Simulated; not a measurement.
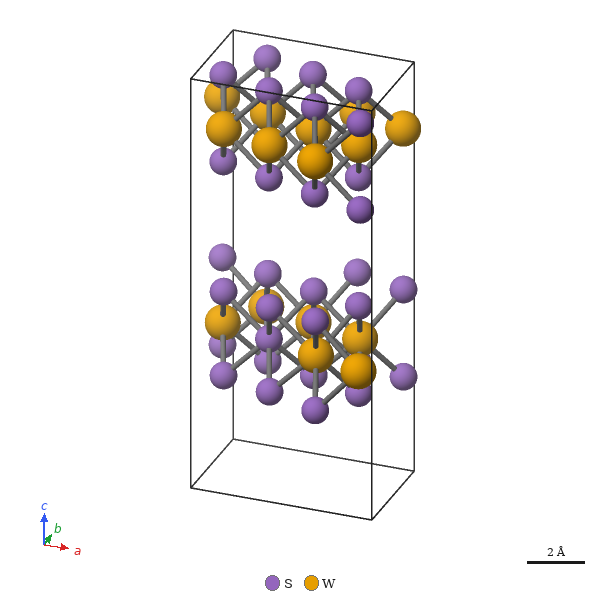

Shown here is a ball-and-stick view of the crystal, taken slightly off an axis. One supercell is framed, with atoms on its boundary repeated. The host is WS2, in a cell of 42 sites, and the cell carries a charge of -1.

**Which defect is modelled here, and what are its neighbours?**

Sulfur on a tungsten site (an antisite). It is bonded to six S in a trigonal prismatic arrangement at about 2.4 Å. Some metal-metal contacts may not be counted.

Theory: DFT PBE, scalar-relativistic, plane waves, PAW. Numerical settings: plane-wave cutoff 420 eV, k-grid 2×2×2, Gaussian smearing of 0.01 eV, collinear spins.

**Does the defect leave unpaired spin?**

Yes, a net moment of 0.5 μB per cell in this solution, though bands are partly filled on the k-mesh, so it needn't be a moment of the defect.

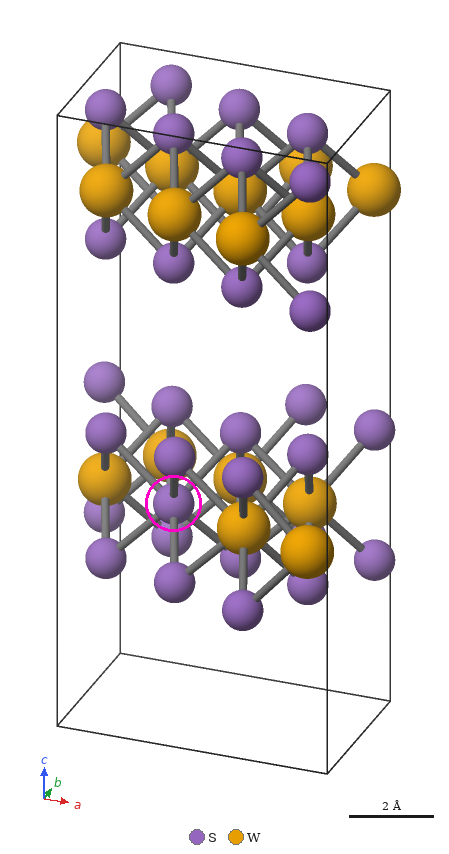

The same cell with a ring at the defect's site.

The atoms were relaxed in the host's cell with DFT PBE, scalar-relativistic, plane waves, PAW.

A run of the PBE relaxation behind this (42 atoms in its input) needed 3.3 min of wall time on 4 threads of Arm Neoverse V1, with a peak memory of 4.1 GiB. The machine was shared, so the time is rough. The program was a development build.
